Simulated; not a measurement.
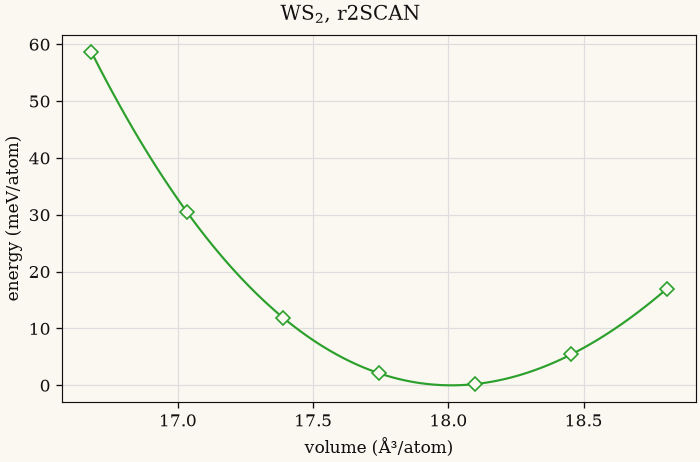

The picture above shows the energy against volume for WS₂, space group R3m (No. 160).

Structure:
```yaml
crystal:
  lattice:
    - [1.57900, 0.91164, 6.16333]
    - [-1.57900, 0.91164, 6.16333]
    - [0.00000, -1.82327, 6.16333]
  atoms:
    - { symbol: W, position: [0.00000, 0.00000, 0.00000] }
    - { symbol: S, position: [0.58100, 0.58100, 0.58100] }
    - { symbol: S, position: [0.75030, 0.75030, 0.75030] }
```

Method: plane-wave DFT, no spin polarisation; energies at scaled volumes of the given cell, shape and fractions fixed, counted from the fit's minimum, third-order Birch-Murnaghan fit. Level: r2SCAN.

k mesh 10×10×10; occupations Fermi–Dirac; smearing width 0.05 eV; potentials built-in PAW; wave cutoff 500 eV; density cutoff 2000 eV.

This calculation gives: equilibrium volume 18.01 Å³/atom and bulk modulus 167 GPa.

Now the level changes from r2SCAN to PBEsol. The second calculation uses wave cutoff 420.0 eV. What happens?

The equilibrium volume falls from 18.01 to 17.68 Å³/atom (−1.8 %) and the bulk modulus hardly changes (167 and 170 GPa).

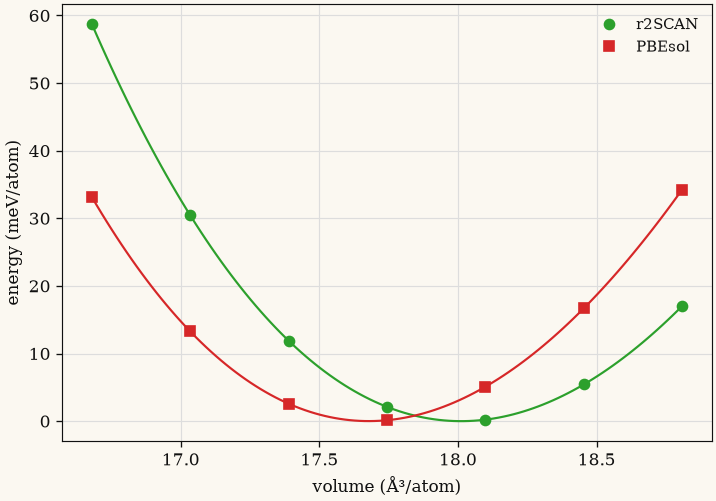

The two results together.

For both, limits of the calculation: the atomic fractions, and in a volume scan the shape, are frozen while scaling, which makes layered, chain and framework solids too stiff.

V0 and the bulk modulus come from third-order Birch–Murnaghan fits.

Wall times with 3 atoms in the input: PBEsol single point (7 runs), 6.5 to 9.8 s each on one thread; r2SCAN single point (7 runs), 11 to 18 s each on 2 threads; PBEsol equation of state, 54 s on one thread; r2SCAN equation of state, 92 s on 2 threads. They ran on Arm Neoverse V2 or Intel Xeon at 2.3 GHz. Each time covers all that its run computed. The hosts were shared, so the times are rough. The program was a development build.
